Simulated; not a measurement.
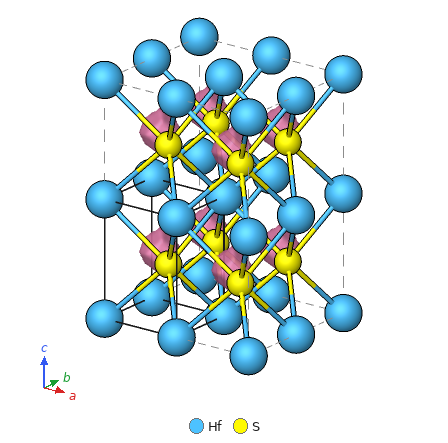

The pink surface encloses the points that the centre of a probe sphere of radius 0.40 Å can occupy in HfS (P-6m2), computed on a grid of about 0.14 Å (2×2×2 cells shown, view slightly off an axis; pale faces close the region where the box cuts it).

Hard-sphere model; covalent radii (Cordero): Hf 1.75 Å, S 1.05 Å.

Source of the atomic positions: the end point of a relaxation with DFT r2SCAN, scalar-relativistic, plane waves, PAW.

```
Hf S
1.0
     3.39363    0.00000    0.00000
    -1.69682    2.93897    0.00000
     0.00000    0.00000    3.43392
Hf S
1 1
Direct
  0.00000 0.00000 0.00000
  0.66667 0.33333 0.50000
```

**Do these regions connect?**

They are isolated pockets that do not connect across cells.

**What share of the cell can the probe's centre reach?**

About 2.2 % of the volume (0.75 Å³ of 34.2 Å³).

**Give the largest included and the largest free sphere.**

The largest sphere that fits anywhere has a diameter of 1.71 Å; the largest that can travel through the crystal, about 0.4 Å.

**How does the connectivity change as the probe shrinks?**

Below a radius of about 0.21 Å the space forms one-dimensional channels along [001]. Below a radius of about 0.13 Å the space forms a three-dimensional network. These are grid estimates, good to about 0.05 Å.

The r2SCAN cell relaxation behind this (2 atoms in its input) took 3.9 min of wall time on one thread (processor not recorded). The program was a development build.
